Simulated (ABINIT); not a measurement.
# BN: band-structure run (part 1 of 4)

- system: BN (2 atoms in the cell)
- method: Kohn-Sham DFT of a periodic cell, LDA, JTH PAW PBE v2.0, no spin polarisation (ABINIT 10.8.3)

The structure derives from a Materials Project entry.

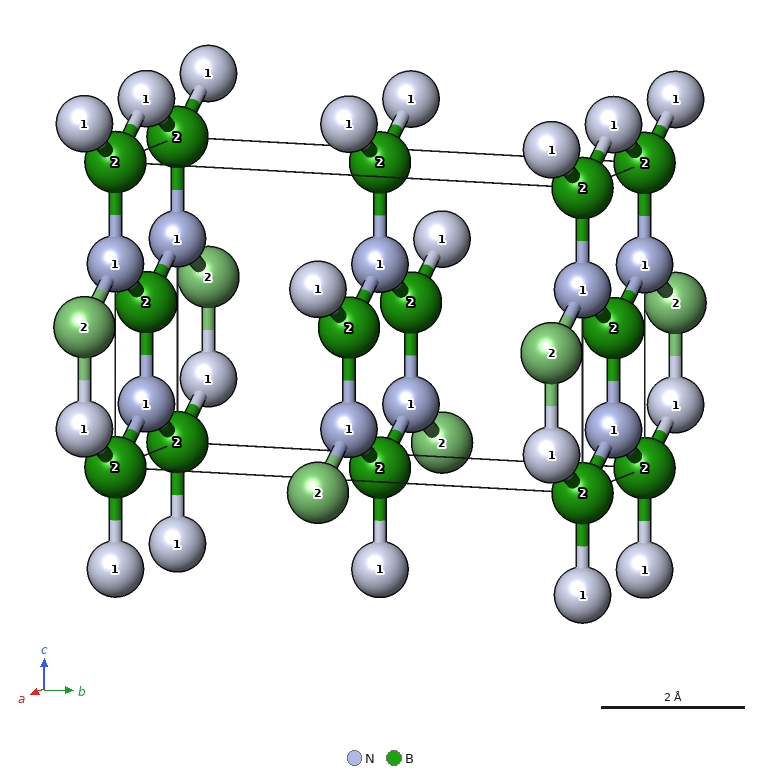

Fig. 1: The structure as given in the input (ball-and-stick view of the cell 4 times as large as that of the calculation, set on its symmetry axes, seen slightly off an axis; neighbours outside the cell are drawn fainter; atoms are numbered from 1 in the order of the input). An atom can appear more than once, as a periodic image.

## The input
```
# Datasets: ground state, then fixed potential
ndtset 2

# Pseudopotentials
pp_dirpath "./"
pseudos "N.GGA_PBE-JTH.xml, B.GGA_PBE-JTH.xml"

# Structure
acell 3*1.0
rprim
     0.0000000000     6.6051896378     4.0933192046
     2.3652418778     0.0000000000     4.0933192046
     2.3652418778     6.6051896378     0.0000000000
ntypat 2
znucl 7 5
natom 2
typat 1 2
xcart
     2.3652418778     6.6051896378     5.4576334655
     2.3652418778     6.6051896378     0.0003982800
chkprim 0
chksymtnons 0
tolsym 1.0e-6

# Plane-wave basis
ecut 31.0
pawecutdg 53.0
pawovlp 30

# Exchange and correlation
ixc 7

# Bands and occupations
occopt 3
tsmear 0.05 eV

# SCF cycle
nstep 100

# Output
iomode 3
prtwf 0
prteig 0
prtebands 0
enunit 1
prtden1 1
prtvha1 1
prtvclmb1 1
prtpot1 1

# Dataset 1
kptopt1 1
ngkpt1 13 13 13
nshiftk1 1
shiftk1 0.0 0.0 0.0
nband1 8
tolvrs1 1.0e-9

# Dataset 2: bands along G-Y-T-Z-G-X-A1-Y
iscf2 -2
getden2 1
nband2 14
nbdbuf2 4
tolwfr2 1.0e-11
kptopt2 -7
ndivsm2 6
prteig2 1
kptbounds2
     0.0000000000     0.0000000000     0.0000000000
    -0.5000000000    -0.5000000000     0.0000000000
    -1.0000000000    -0.5000000000    -0.5000000000
    -0.5000000000     0.0000000000    -0.5000000000
     0.0000000000     0.0000000000     0.0000000000
     0.0000000000    -0.3655286517    -0.3655286517
    -0.5000000000    -0.6985850042    -0.1985850042
    -0.5000000000    -0.5000000000     0.0000000000
```

Machine: 1 thread of Arm Neoverse V1, 24 GiB of memory available, shared host.

Launch command:
```bash
abinit run.abi > log 2>&1
```

## The program's output
```
.Version 10.8.3 of ABINIT
 DATASET    1 : space group Fm m 2 (# 42); Bravais oF (face-center ortho.)
================================================================================
 Values of the parameters that define the memory need for DATASET  1.
     intxc =       0    ionmov =       0      iscf =      17    lmnmax =       8
     lnmax =       4     mgfft =      40  mpssoang =       2    mqgrid =    3001
     natom =       2  nloc_mem =       2    nspden =       1   nspinor =       1
    nsppol =       1      nsym =       4    n1xccc =       1    ntypat =       2
    occopt =       3   xclevel =       1
       mpw =        1075          nfft =       64000          nkpt =         343
 PAW method is used; the additional fine FFT grid is defined by:
   mgfftf=        54    nfftf =    157464
================================================================================
================================================================================

 DATASET    2 : space group Fm m 2 (# 42); Bravais oF (face-center ortho.)
================================================================================
 Values of the parameters that define the memory need for DATASET  2.
     intxc =       0    ionmov =       0      iscf =      -2    lmnmax =       8
     lnmax =       4     mgfft =      40  mpssoang =       2    mqgrid =    3001
     natom =       2  nloc_mem =       2    nspden =       1   nspinor =       1
    nsppol =       1      nsym =       4    n1xccc =       1    ntypat =       2
    occopt =       3   xclevel =       1
       mpw =        1074          nfft =       64000          nkpt =          63
 PAW method is used; the additional fine FFT grid is defined by:
   mgfftf=        54    nfftf =    157464
================================================================================
================================================================================

--------------------------------------------------------------------------------
------------- Echo of variables that govern the present computation ------------
--------------------------------------------------------------------------------
 -outvars: echo values of preprocessed input variables --------
            acell      1.0000000000E+00  1.0000000000E+00  1.0000000000E+00 Bohr
              amu      1.40067400E+01  1.08110000E+01
          chkprim           0
      chksymtnons           0
             ecut      3.10000000E+01 Hartree
           enunit           1
           getden1          0
           getden2          1
             iscf1         17
             iscf2         -2
                       outvar_i_n : Printing only first  50 k-points.
              ixc           7
           jdtset        1    2
                       outvar_i_n : Printing only first  50 k-points.
           kptopt1          1
           kptopt2         -7
         kptrlatt       13    0    0      0   13    0      0    0   13
          kptrlen1     6.14580156E+01
          kptrlen2     3.00000000E+01
            natom           2
            nband1          8
            nband2         14
           nbdbuf1          0
           nbdbuf2          4
           ndtset           2
           ndivsm1          0
           ndivsm2          6
            ngfft          40      40      40
          ngfftdg          54      54      54
             nkpt1        343
             nkpt2         63
            nstep         100
             nsym           4
           ntypat           2
                       prtocc : prtvol=0, do not print more k-points.
           occopt           3
        pawecutdg      5.30000000E+01 Hartree
          pawovlp      3.0000000000E+01
        prtebands           0
           prteig1          0
           prteig2          1
           prtpot1          1
           prtpot2          0
         prtvclmb1          1
         prtvclmb2          0
           prtvha1          1
           prtvha2          0
            prtwf           0
            rprim      0.0000000000E+00  6.6051896378E+00  4.0933192046E+00
                       2.3652418778E+00  0.0000000000E+00  4.0933192046E+00
                       2.3652418778E+00  6.6051896378E+00  0.0000000000E+00
           shiftk1     0.00000000E+00  0.00000000E+00  0.00000000E+00
           shiftk2     5.00000000E-01  5.00000000E-01  5.00000000E-01
          spgroup          42
           tolsym      1.00000000E-06
           tolvrs1     1.00000000E-09
           tolvrs2     0.00000000E+00
           tolwfr1     0.00000000E+00
           tolwfr2     1.00000000E-11
           tsmear      1.83746611E-03 Hartree
            typat      1  2
           useylm           1
                       outvars : Printing only first  50 k-points.
           xangst      1.2516320992E+00  3.4953158276E+00  2.8880552534E+00
                       1.2516320992E+00  3.4953158276E+00  2.1076069942E-04
            xcart      2.3652418778E+00  6.6051896378E+00  5.4576334655E+00
                       2.3652418778E+00  6.6051896378E+00  3.9828000000E-04
             xred      6.6665133999E-01  6.6665133999E-01  3.3334866001E-01
                       4.8650005056E-05  4.8650005056E-05  9.9995134999E-01
            znucl        7.00000    5.00000

================================================================================

 chkinp: Checking input parameters for consistency, jdtset=   1.

 chkinp: Checking input parameters for consistency, jdtset=   2.

================================================================================
== DATASET  1 ==================================================================

--- !DatasetInfo
iteration_state: {dtset: 1, }
dimensions: {natom: 2, nkpt: 343, mband: 8, nsppol: 1, nspinor: 1, nspden: 1, mpw: 1075, }
cutoff_energies: {ecut:  31.0, pawecutdg:  53.0, }
electrons: {nelect:   8.00000000E+00, charge:   0.00000000E+00, occopt:   3.00000000E+00, tsmear:   1.83746611E-03, }
meta: {optdriver: 0, ionmov: 0, optcell: 0, iscf: 17, paral_kgb: 0, }
...

 Exchange-correlation functional for the present dataset will be:
  LDA: Perdew-Wang 92 LSD fit to Ceperley-Alder data - ixc=7
  J.P.Perdew and Y.Wang, PRB 45, 13244 (1992)

 Real(R)+Recip(G) space primitive vectors, cartesian coordinates (Bohr,Bohr^-1):
 R(1)=  0.0000000  6.6051896  4.0933192  G(1)= -0.2113949  0.0756981  0.1221503
 R(2)=  2.3652419  0.0000000  4.0933192  G(2)=  0.2113949 -0.0756981  0.1221503
 R(3)=  2.3652419  6.6051896  0.0000000  G(3)=  0.2113949  0.0756981 -0.1221503
 Unit cell volume ucvol=  1.2789880E+02 bohr^3
 Angles (23,13,12)=  8.02896252E+01  3.68458221E+01  6.28645528E+01 degrees

 Coarse grid specifications (used for wave-functions):

 getcut: wavevector=  0.0000  0.0000  0.0000  ngfft=  40  40  40
         ecut(hartree)=     31.000   => boxcut(ratio)=   2.05638

 Fine grid specifications (used for densities):

 getcut: wavevector=  0.0000  0.0000  0.0000  ngfft=  54  54  54
         ecut(hartree)=     53.000   => boxcut(ratio)=   2.12222

--- Pseudopotential description ------------------------------------------------
- pspini: atom type   1  psp file is ./N.GGA_PBE-JTH.xml
 Pseudopotential format is: paw10
 basis_size (lnmax)=  4 (lmn_size=  8), orbitals=   0   0   1   1
 Spheres core radius: rc_sph= 1.20497474
 Shapefunction is SIN type: shapef(r)=[sin(pi*r/rshp)/(pi*r/rshp)]**2
 Radius for shape functions =  1.00243812
 Compensation charge density is not taken into account in XC energy/potential

- pspini: atom type   2  psp file is ./B.GGA_PBE-JTH.xml
 Pseudopotential format is: paw10
 basis_size (lnmax)=  4 (lmn_size=  8), orbitals=   0   0   1   1
 Spheres core radius: rc_sph= 1.70616958
 Shapefunction is SIN type: shapef(r)=[sin(pi*r/rshp)/(pi*r/rshp)]**2
 Radius for shape functions =  1.40269776
 Compensation charge density is not taken into account in XC energy/potential

   5.83076110E+01                                ecore*ucvol(ha*bohr**3)
--------------------------------------------------------------------------------

================================================================================

--- !BeginCycle
iteration_state: {dtset: 1, }
solver: {iscf: 17, nstep: 100, nline: 4, wfoptalg: 10, }
tolerances: {tolvrs: 1.00E-09, }
...

     iter   Etot(hartree)      deltaE(h)  residm     nres2
 ETOT  1  -13.046996912412    -1.305E+01 8.082E-02 8.741E+01
 ETOT  2  -13.012976498682     3.402E-02 1.210E-01 1.888E+01
 ETOT  3  -13.005092648891     7.884E-03 2.192E-02 1.578E+00
 ETOT  4  -13.003515074831     1.578E-03 7.016E-03 5.905E-02
 ETOT  5  -13.003517393745    -2.319E-06 1.448E-03 2.495E-02
 ETOT  6  -13.003507949727     9.444E-06 1.156E-03 6.586E-04
 ETOT  7  -13.003507839814     1.099E-07 2.416E-04 6.671E-05
 ETOT  8  -13.003507875001    -3.519E-08 5.686E-04 1.750E-06
 ETOT  9  -13.003507874462     5.386E-10 1.110E-04 4.568E-08
 ETOT 10  -13.003507874472    -9.708E-12 2.729E-04 2.734E-09
 ETOT 11  -13.003507874472     1.066E-13 1.128E-04 1.055E-10

 At SCF step   11       nres2   =  1.05E-10 < tolvrs=  1.00E-09 =>converged.

 Cartesian components of stress tensor (hartree/bohr^3)
  sigma(1 1)=  1.70542987E-04  sigma(3 2)=  0.00000000E+00
  sigma(2 2)=  4.18140098E-05  sigma(3 1)=  0.00000000E+00
  sigma(3 3)=  1.68567754E-04  sigma(2 1)=  0.00000000E+00

--- !ResultsGS
iteration_state: {dtset: 1, }
comment   : Summary of ground state results
lattice_vectors:
- [  0.0000000,   6.6051896,   4.0933192, ]
- [  2.3652419,   0.0000000,   4.0933192, ]
- [  2.3652419,   6.6051896,   0.0000000, ]
lattice_lengths: [   7.77070,    4.72754,    7.01590, ]
lattice_angles: [ 80.290,  36.846,  62.865, ] # degrees, (23, 13, 12)
lattice_volume:   1.2789880E+02
convergence: {deltae:  1.066E-13, res2:  1.055E-10, residm:  1.128E-04, diffor: null, }
etotal    :  -1.30035079E+01
entropy   :   0.00000000E+00
fermie    :   1.38614921E-01
cartesian_stress_tensor: # hartree/bohr^3
- [  1.70542987E-04,   0.00000000E+00,   0.00000000E+00, ]
- [  0.00000000E+00,   4.18140098E-05,   0.00000000E+00, ]
- [  0.00000000E+00,   0.00000000E+00,   1.68567754E-04, ]
pressure_GPa:  -3.7357E+00
xred      :
- [  6.6665E-01,   6.6665E-01,   3.3335E-01,  N]
- [  4.8650E-05,   4.8650E-05,   9.9995E-01,  B]
cartesian_forces: # hartree/bohr
- [  1.67688241E-21,   3.81880910E-21,  -2.06512020E-04, ]
- [ -1.67688241E-21,  -3.81880910E-21,   2.06512020E-04, ]
force_length_stats: {min:   2.06512020E-04, max:   2.06512020E-04, mean:   2.06512020E-04, }
...

 Integrated electronic density in atomic spheres:
 ------------------------------------------------
 Atom  Sphere_radius  Integrated_density
    1        1.20497          2.71727995
    2        1.70617          2.22847815

================================================================================

 ----iterations are completed or convergence reached----

 Mean square residual over all n,k,spin=   82.899E-09; max=  11.280E-05
 reduced coordinates (array xred) for    2 atoms
       0.666651339989      0.666651339989      0.333348660011
       0.000048650005      0.000048650005      0.999951349995
 rms dE/dt=  6.9020E-04; max dE/dt=  8.4750E-04; dE/dt below (all hartree)
    1       0.000847503736      0.000847503736      0.000000000000
    2      -0.000843135496     -0.000843135496      0.000000000000

 cartesian coordinates (angstrom) at end:
    1      1.25163209915606     3.49531582764514     2.88805525344487
    2      1.25163209915606     3.49531582764514     0.00021076069942

 cartesian forces (hartree/bohr) at end:
    1      0.00000000000000     0.00000000000000    -0.00020651201966
    2     -0.00000000000000    -0.00000000000000     0.00020651201966
 frms,max,avg= 1.1922977E-04 2.0651202E-04   0.000E+00  0.000E+00 -5.336E-07 h/b

 cartesian forces (eV/Angstrom) at end:
    1      0.00000000000000     0.00000000000000    -0.01061927501695
    2     -0.00000000000000    -0.00000000000000     0.01061927501695
 frms,max,avg= 6.1310413E-03 1.0619275E-02   0.000E+00  0.000E+00 -2.744E-05 e/A
 length scales=  1.000000000000  1.000000000000  1.000000000000 bohr
              =  0.529177210544  0.529177210544  0.529177210544 angstroms
 Fermi (or HOMO) energy (eV) =   3.77190   Average Vxc (eV)= -10.19373
 Eigenvalues (   eV  ) for nkpt= 343  k points:
 kpt#   1, nband=  8, wtk=  0.00046, kpt=  0.0000  0.0000  0.0000 (reduced coord)
 -15.17333   -2.02421    1.07076    1.07801    7.01289   13.90014   13.96154   15.29145
 prteigrs : prtvol=0 or 1, do not print more k-points.

--- !EnergyTerms
iteration_state     : {dtset: 1, }
comment             : Components of total free energy in Hartree
kinetic             :  7.87780599049611E+00
hartree             :  4.49878583930836E+00
xc                  : -3.82610586504087E+00
Ewald energy        : -8.60977016163809E+00
psp_core            :  4.55888658407921E-01
local_psp           : -1.47422691057333E+01
PAW spherical_terms :  1.34215819343237E+00
internal            : -1.30035064507675E+01
'-kT*entropy'       : -4.05284334520694E-15
total_energy        : -1.30035064507675E+01
total_energy_eV     : -3.53843436583940E+02
...
```

Time and hardware: the LDA band structure behind this (2 atoms in its input) took 2.8 min of wall time on one thread of Arm Neoverse V1. The machine was shared with other jobs.
